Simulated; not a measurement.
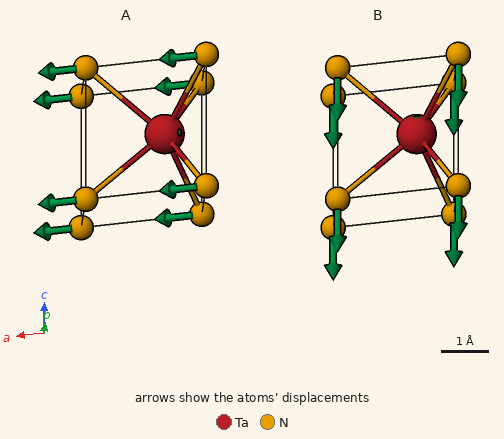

Modes of a crystal of TaN relaxed at 4 GPa, space group P-6m2 (No. 187), at the zone centre (one member of each degenerate set). The green arrows give the relative displacements of the atoms. The picture is a ball-and-stick view of the cell of the calculation, seen from a free direction.

Method: DFT PBEsol, scalar-relativistic, plane waves, PAW.

The frequencies depend somewhat on the k-mesh and the smearing.

> Give the symmetry species and the selection rules of each.

A is E′, infrared- and Raman-active by symmetry (541 cm⁻¹). B is A₂″, infrared-active by symmetry (569 cm⁻¹). In a metal the free carriers screen the infrared response.

Time and hardware: the PBEsol phonon run behind this took 3 min on one thread of Intel Xeon at 2.5 GHz (Skylake/Cascade Lake), with a peak memory of 0.87 GiB. The host was shared with other jobs. The program was a development build.
